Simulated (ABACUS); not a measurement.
WS₂: band-structure run

System: WS₂ (3 atoms in the cell).
Method: Kohn-Sham DFT of a periodic cell, PBE, PseudoDojo NC SR 0.5 PBE stringent, no spin polarisation (ABACUS 3.10.1).

The structure derives from a Materials Project entry. It belongs to a series of runs on one base structure; here: bands on the converged density.

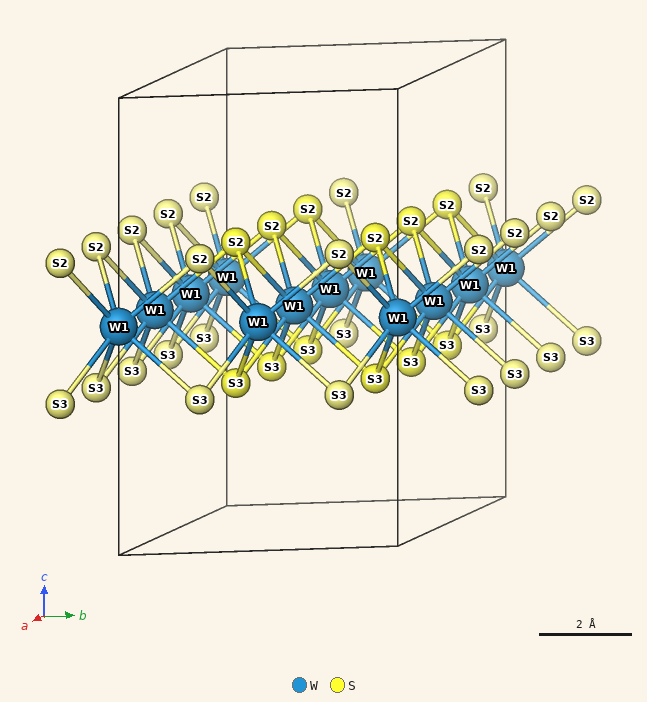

Fig. 1: The input geometry (ball-and-stick view of the 3 × 2 repeat of the cell, with the vacuum cut short, seen slightly off an axis; neighbours outside the cell are drawn fainter; atoms are numbered from 1 in the order of the input).

**The input**
```
INPUT_PARAMETERS
suffix              WS2
calculation         nscf
basis_type          lcao
pseudo_dir          ./
orbital_dir         ./
symmetry            -1
dft_functional      pbe
ecutwfc             100.0
pseudo_rcut         10
nspin               1
nbands              23
ks_solver           genelpa
smearing_method     fd
smearing_sigma      0.00367493
scf_thr             1e-07
scf_nmax            100
mixing_type         broyden
mixing_beta         0.7
init_chg            file
out_band            1
```

**File STRU**
```
ATOMIC_SPECIES
W 183.8400 W.upf
S 32.0600 S.upf

NUMERICAL_ORBITAL
W_confined-atom_7au_3s2p2d1f.orb
S_confined-atom_7au_2s2p1d.orb

LATTICE_CONSTANT
1.8897261246

LATTICE_VECTORS
3.1835163552 0.0000000000 0.0000000000
-1.5917581776 2.7570060369 0.0000000000
0.0000000000 0.0000000000 16.9505778900

ATOMIC_POSITIONS
Direct

W
0.0
1
0.0000000000 0.0000000000 0.0000000000 1 1 1

S
0.0
2
0.3333333333 0.6666666667 0.0920005100 1 1 1
0.3333333333 0.6666666667 0.9079994900 1 1 1
```

**File KPT**
```
K_POINTS
12
Line
0.00000000 0.00000000 0.00000000 10 // G
0.50000000 0.00000000 0.00000000 10 // M
0.33333333 0.33333333 0.00000000 10 // K
0.00000000 0.00000000 0.00000000 10 // G
0.00000000 0.00000000 0.50000000 10 // A
0.50000000 0.00000000 0.50000000 10 // L
0.33333333 0.33333333 0.50000000 10 // H
0.00000000 0.00000000 0.50000000 1 // A
0.50000000 0.00000000 0.50000000 10 // L
0.50000000 0.00000000 0.00000000 1 // M
0.33333333 0.33333333 0.00000000 10 // K
0.33333333 0.33333333 0.50000000 1 // H
```

Launched with:
```bash
OMP_NUM_THREADS=1 mpirun -np 4 abacus > log
```

**Output**
```
ABACUS v3.10.1

               Atomic-orbital Based Ab-initio Computation at UStc

 ------------------------------------------------------------------------------------

 READING GENERAL INFORMATION
                           global_out_dir = OUT.WS2/
                           global_in_card = INPUT
                               pseudo_dir = ./
                              orbital_dir = ./
                                    DSIZE = 4
                                    GSIZE = 1

 READING UNITCELL INFORMATION
                                    ntype = 2
                  lattice constant (Bohr) = 1.88973
              lattice constant (Angstrom) = 1

 READING ATOM TYPE 1
                               atom label = W
                      L=0, number of zeta = 3
                      L=1, number of zeta = 2
                      L=2, number of zeta = 2
                      L=3, number of zeta = 1
             number of atom for this type = 1

 READING ATOM TYPE 2
                               atom label = S
                      L=0, number of zeta = 2
                      L=1, number of zeta = 2
                      L=2, number of zeta = 1
             number of atom for this type = 2

                        TOTAL ATOM NUMBER = 3
DIRECT COORDINATES
    atom                   x                   y                   z     mag                  vx                  vy                  vz
taud_W1            0.0000000000        0.0000000000        0.0000000000  0.0000        0.0000000000        0.0000000000        0.0000000000
taud_S1            0.3333333333        0.6666666667        0.0920005100  0.0000        0.0000000000        0.0000000000        0.0000000000
taud_S2            0.3333333333        0.6666666667        0.9079994900  0.0000        0.0000000000        0.0000000000        0.0000000000

                          Volume (Bohr^3) = 1003.98
                             Volume (A^3) = 148.775

 Lattice vectors: (Cartesian coordinate: in unit of a_0)
             +3.18352                  +0                  +0
             -1.59176            +2.75701                  +0
                   +0                  +0            +16.9506
 Reciprocal vectors: (Cartesian coordinate: in unit of 2 pi/a_0)
            +0.314118           +0.181356                  -0
                   -0           +0.362712                  -0
                   +0                  -0           +0.058995
 The esolver type has been set to : ksdft_lcao

                PAO radial cut off (Bohr) = 10

 Read in pseudopotential file is W.upf
                     pseudopotential type = NC
          exchange-correlation functional = PBE
                 nonlocal core correction = 1
                        valence electrons = 14
                                     lmax = 3
                           number of zeta = 4
                     number of projectors = 8
                           L of projector = 0
                           L of projector = 0
                           L of projector = 1
                           L of projector = 1
                           L of projector = 2
                           L of projector = 2
                           L of projector = 3
                           L of projector = 3
                PAO radial cut off (Bohr) = 10

 Read in pseudopotential file is S.upf
                     pseudopotential type = NC
          exchange-correlation functional = PBE
                 nonlocal core correction = 1
                        valence electrons = 6
                                     lmax = 2
                           number of zeta = 2
                     number of projectors = 6
                           L of projector = 0
                           L of projector = 0
                           L of projector = 1
                           L of projector = 1
                           L of projector = 2
                           L of projector = 2
     initial pseudo atomic orbital number = 18

 SETUP THE ELECTRONS NUMBER
             electron number of element W = 14
       total electron number of element W = 14
             electron number of element S = 6
       total electron number of element S = 12
            AUTOSET number of electrons:  = 26
                           occupied bands = 13
                                   NLOCAL = 52
                                   NBANDS = 23
                                   NBANDS = 23
                                   NLOCAL = 52

%%%%%%%%%%%%%%%%%%%%%%%%%%%%%%%%%%%%%%%%%%%%%%%%%%%%%%%%%%%%%%%%%%%%%%%%%%%%%%%%%%%%%%%%%%%%%%%%%%%%%%%%%%
 Warning: the number of valence electrons in pseudopotential > 6 for W: [Xe] 4f14 5d4 6s2
 Pseudopotentials with additional electrons can yield (more) accurate outcomes, but may be less efficient.
 If you're confident that your chosen pseudopotential is appropriate, you can safely ignore this warning.
%%%%%%%%%%%%%%%%%%%%%%%%%%%%%%%%%%%%%%%%%%%%%%%%%%%%%%%%%%%%%%%%%%%%%%%%%%%%%%%%%%%%%%%%%%%%%%%%%%%%%%%%%%

 SETUP THE PLANE WAVE BASIS
 energy cutoff for charge/potential (unit:Ry) = 400
            fft grid for charge/potential = [ 40, 40, 216 ]
                        fft grid division = [ 5, 5, 3 ]
        big fft grid for charge/potential = [ 8, 8, 72 ]
                                     nbxx = 1152
                                     nrxx = 86400

 SETUP PLANE WAVES FOR CHARGE/POTENTIAL
                    number of plane waves = 135545
                         number of sticks = 1003

 PARALLEL PW FOR CHARGE/POTENTIAL
     PROC   COLUMNS(POT)             PW
        1            251          33891
        2            250          33880
        3            251          33885
        4            251          33889
 --------------- sum -------------------
        4           1003         135545
                            number of |g| = 5753
                                  max |g| = 36.1762
                                  min |g| = 0.13156

----------- Double Check Mixing Parameters Begin ------------
mixing_type: broyden
mixing_beta: 0.7
mixing_gg0: 1
mixing_gg0_min: 0.1
mixing_ndim: 8
----------- Double Check Mixing Parameters End ------------

 SETUP K-POINTS
                                    nspin = 1
                                   nkstot = 93
K-POINTS DIRECT COORDINATES
 KPOINTS    DIRECT_X    DIRECT_Y    DIRECT_Z  WEIGHT
       1  0.00000000  0.00000000  0.00000000  1.0000
       2  0.05000000  0.00000000  0.00000000  1.0000
       3  0.10000000  0.00000000  0.00000000  1.0000
       4  0.15000000  0.00000000  0.00000000  1.0000
       5  0.20000000  0.00000000  0.00000000  1.0000
       6  0.25000000  0.00000000  0.00000000  1.0000
       7  0.30000000  0.00000000  0.00000000  1.0000
       8  0.35000000  0.00000000  0.00000000  1.0000
       9  0.40000000  0.00000000  0.00000000  1.0000
      10  0.45000000  0.00000000  0.00000000  1.0000
      11  0.50000000  0.00000000  0.00000000  1.0000
      12  0.48333333  0.03333333  0.00000000  1.0000
      13  0.46666667  0.06666667  0.00000000  1.0000
      14  0.45000000  0.10000000  0.00000000  1.0000
      15  0.43333333  0.13333333  0.00000000  1.0000
      16  0.41666666  0.16666666  0.00000000  1.0000
      17  0.40000000  0.20000000  0.00000000  1.0000
      18  0.38333333  0.23333333  0.00000000  1.0000
      19  0.36666666  0.26666666  0.00000000  1.0000
      20  0.35000000  0.30000000  0.00000000  1.0000
      21  0.33333333  0.33333333  0.00000000  1.0000
      22  0.30000000  0.30000000  0.00000000  1.0000
      23  0.26666666  0.26666666  0.00000000  1.0000
      24  0.23333333  0.23333333  0.00000000  1.0000
      25  0.20000000  0.20000000  0.00000000  1.0000
      26  0.16666666  0.16666666  0.00000000  1.0000
      27  0.13333333  0.13333333  0.00000000  1.0000
      28  0.10000000  0.10000000  0.00000000  1.0000
      29  0.06666667  0.06666667  0.00000000  1.0000
      30  0.03333333  0.03333333  0.00000000  1.0000
[... 63 further k points ...]

           k-point number in this process = 93
       minimum distributed K point number = 93

[... K-POINTS CARTESIAN COORDINATES: 93 rows ...]

[... K-POINTS DIRECT COORDINATES: 93 rows ...]

 SETUP PLANE WAVES FOR WAVE FUNCTIONS
     energy cutoff for wavefunc (unit:Ry) = 100
              fft grid for wave functions = [ 40, 40, 216 ]
                    number of plane waves = 20731
                         number of sticks = 283

 PARALLEL PW FOR WAVE FUNCTIONS
     PROC   COLUMNS(POT)             PW
        1             70           5174
        2             71           5189
        3             71           5185
        4             71           5183
 --------------- sum -------------------
        4            283          20731

 SET NONLOCAL PSEUDOPOTENTIAL PROJECTORS
 SET NONLOCAL PSEUDOPOTENTIAL PROJECTORS
 max number of nonlocal projetors among all species is 8

 -------------------------------------------
 NONSELF-CONSISTENT
 -------------------------------------------

 SETUP SEARCHING RADIUS FOR PROGRAM TO SEARCH ADJACENT ATOMS
                  longest orb rcut (Bohr) = 7
   longest nonlocal projector rcut (Bohr) = 2.06
                     search radius (Bohr) = 18.1
              searching radius is (Bohr)) = 18.1
         searching radius unit is (Bohr)) = 1.89
                         PeriodicBoundary = 1
                        Radius(unit:lat0) = 9.59
                                   glayer = [ 5, 5, 2 ]
                             glayer_minus = [ 4, 4, 1 ]

Find the coordinate range of the input atom(unit:lat0).
                                  min_tau = [ -19.1, -11, -17 ]
                                  max_tau = [ 19.1, 12.9, 32.3 ]
                                BoxNumber = [ 9, 9, 3 ]

 SETUP EXTENDED REAL SPACE GRID FOR GRID INTEGRATION
                          real space grid = [ 40, 40, 216 ]
                 big cell numbers in grid = [ 8, 8, 72 ]
             meshcell numbers in big cell = [ 5, 5, 3 ]
                        extended fft grid = [ 11, 11, 16 ]
                dimension of extened grid = [ 31, 31, 105 ]
                            UnitCellTotal = 75
              Atom number in sub-FFT-grid = 3
    Local orbitals number in sub-FFT-grid = 52
                                ParaV.nnr = 12506
                                 init_chg = file
 try to read charge from file
 Read in the charge density: OUT.WS2//WS2-CHARGE-DENSITY.restart

 LCAO ALGORITHM --------------- ION=   1  ELEC=   1--------------------------------
[... levels at 93 k points of this process ...]

 Density error is 0.00000000000
----------------------------------------------------------
     Energy           Rydberg                 eV
----------------------------------------------------------
 E_KohnSham     -195.8264634587      -2664.3557222267
 E_KS(sigma->0) -195.8264634580      -2664.3557222174
 E_Harris       -195.8264634587      -2664.3557222267
 E_band         -34.0663328980       -463.4962373780
 E_one_elec     -864.5102691785      -11762.2656403408
 E_Hartree      432.7490393701       5887.8527394595
 E_xc           -45.7773722806       -622.8331024833
 E_Ewald        281.7121386317       3832.8902811564
 E_entropy(-TS) -0.0000000014        -0.0000000185
 E_descf        0.0000000000         0.0000000000
 E_exx          0.0000000000         0.0000000000
 E_Fermi        0.0992618335         1.3505265300
----------------------------------------------------------

 charge density convergence is achieved
 final etot is -2664.3557222 eV
 EFERMI = 1.3505265300 eV

 STATE ENERGY(eV) AND OCCUPATIONS    NSPIN == 1
 1/93 kpoint (Cartesian) = 0.0000 0.0000 0.0000 (4284 pws)
       1       -73.6313      0.0215054
       2       -37.8638      0.0215054
       3       -37.7228      0.0215054
       4       -37.7228      0.0215054
       5       -14.4045      0.0215054
       6       -12.7179      0.0215054
       7       -5.94767      0.0215054
       8       -2.50284      0.0215054
       9       -2.50284      0.0215054
      10       -1.65991      0.0215054
      11       -1.25365      0.0215054
      12       -1.25365      0.0215054
      13       0.466039      0.0215054
      14        3.30860    2.11313e-19
      15        3.30860    2.11313e-19
      16        3.51032    3.73956e-21
      17        3.51032    3.73956e-21
      18        5.75546    1.17976e-40
      19        9.27452    3.20327e-71
      20        9.48695    4.57575e-73
      21        10.3220    2.55446e-80
      22        10.9106    1.97041e-85
      23        10.9106    1.97041e-85

 2/93 kpoint (Cartesian) = 0.015706 0.0090678 0.0000 (4268 pws)
       1       -73.6309      0.0215054
       2       -37.8624      0.0215054
       3       -37.7312      0.0215054
       4       -37.7247      0.0215054
       5       -14.3632      0.0215054
       6       -12.7044      0.0215054
       7       -5.89852      0.0215054
       8       -2.61435      0.0215054
       9       -2.46204      0.0215054
      10       -1.86967      0.0215054
      11       -1.32125      0.0215054
      12       -1.11479      0.0215054
      13       0.442426      0.0215054
      14        3.27246    4.35352e-19
      15        3.39091    4.07366e-20
      16        3.41094    2.72931e-20
      17        3.46930    8.49464e-21
      18        5.95806    2.05131e-42
      19        9.43382    1.32418e-72
      20        9.52364    2.19660e-73
      21        10.3447    1.62295e-80
      22        10.8124    1.40584e-84
      23        11.0318    1.74497e-86

 3/93 kpoint (Cartesian) = 0.031412 0.018136 0.0000 (4268 pws)
       1       -73.6297      0.0215054
       2       -37.8583      0.0215054
       3       -37.7554      0.0215054
       4       -37.7304      0.0215054
       5       -14.2414      0.0215054
       6       -12.6630      0.0215054
       7       -5.75576      0.0215054
       8       -2.91609      0.0215054
       9       -2.34294      0.0215054
      10       -2.23305      0.0215054
      11       -1.50426      0.0215054
      12      -0.973637      0.0215054
      13       0.359674      0.0215054
      14        3.18051    2.73842e-18
      15        3.21661    1.33032e-18
      16        3.35981    7.58766e-20
      17        3.61334    4.76399e-22
      18        6.49335    4.59808e-47
      19        9.58871    5.97790e-74
      20        9.83668    4.19521e-76
      21        10.4057    4.78716e-81
      22        10.6043    9.01501e-83
      23        11.3789        0.00000

 4/93 kpoint (Cartesian) = 0.047118 0.027203 0.0000 (4250 pws)
       1       -73.6279      0.0215054
       2       -37.8516      0.0215054
       3       -37.7931      0.0215054
       4       -37.7392      0.0215054
       5       -14.0456      0.0215054
       6       -12.5947      0.0215054
       7       -5.53611      0.0215054
       8       -3.33208      0.0215054
       9       -2.63237      0.0215054
      10       -2.15574      0.0215054
      11       -1.75858      0.0215054
      12      -0.957364      0.0215054
      13       0.188777      0.0215054
      14        2.95021    2.74100e-16
      15        3.21581    1.35186e-18
      16        3.24127    8.12371e-19
      17        3.91897    1.05526e-24
      18        7.19349    3.81237e-53
      19        9.58369    6.60991e-74
      20        10.1028    2.04632e-78
      21        10.4696    1.33450e-81
      22        10.6264    5.79590e-83
      23        11.9044        0.00000

 5/93 kpoint (Cartesian) = 0.062824 0.036271 0.0000 (4246 pws)
       1       -73.6255      0.0215054
       2       -37.8431      0.0215054
       3       -37.8401      0.0215054
       4       -37.7503      0.0215054
       5       -13.7871      0.0215054
       6       -12.5042      0.0215054
       7       -5.28104      0.0215054
       8       -3.77302      0.0215054
       9       -3.04681      0.0215054
      10       -2.04021      0.0215054
      11       -1.91828      0.0215054
      12       -1.05815      0.0215054
      13     -0.0812927      0.0215054
      14        2.82486    3.36245e-15
      15        3.07814    2.12182e-17
      16        3.39571    3.70083e-20
      17        4.24685    1.49753e-27
      18        7.77547    3.35856e-58
      19        9.55735    1.11943e-73
      20        9.84693    3.41748e-76
      21        10.5029    6.85328e-82
      22        11.0552    1.09408e-86
      23        12.3057        0.00000

 6/93 kpoint (Cartesian) = 0.078530 0.045339 0.0000 (4234 pws)
       1       -73.6230      0.0215054
       2       -37.8918      0.0215054
       3       -37.8336      0.0215054
       4       -37.7625      0.0215054
       5       -13.4826      0.0215054
       6       -12.3981      0.0215054
       7       -5.10427      0.0215054
       8       -4.11187      0.0215054
       9       -3.46270      0.0215054
      10       -2.31597      0.0215054
      11       -1.65626      0.0215054
      12       -1.21963      0.0215054
      13      -0.399001      0.0215054
      14        2.83696    2.63982e-15
      15        2.98412    1.39092e-16
      16        3.65286    2.16130e-22
      17        4.54898    3.55727e-30
      18        7.90039    2.76162e-59
      19        9.37075    4.67429e-72
      20        9.53171    1.86913e-73
      21        10.8402    8.05849e-85
      22        11.3277    4.69704e-89
      23        12.5786        0.00000

[... levels at 87 further k points ...]

 --------------------------------------------
 !FINAL_ETOT_IS -2664.355722226697 eV
 --------------------------------------------

 Output bands in file: OUT.WS2/BANDS_1.dat
```

**Key numbers**

| quantity | value |
| --- | --- |
| outcome | converged |
| space group (tolerance 0.01 Å) | P-6m2 (187) |
| electrons treated | 26 |
| Fermi energy of the self-consistent step | 1.341 eV |
| gap on the band path | 1.75 eV |
| hardware | 4 threads of Intel Xeon (Granite Rapids), 16 GiB of memory available, shared host |
| wall time | 1.1 s (CPU time 4 s) |
| peak memory | 0.52 GiB |

**Notes**

Points of doubt noted for this run: home made orbitals. Spin–orbit coupling is left out, which matters for W.
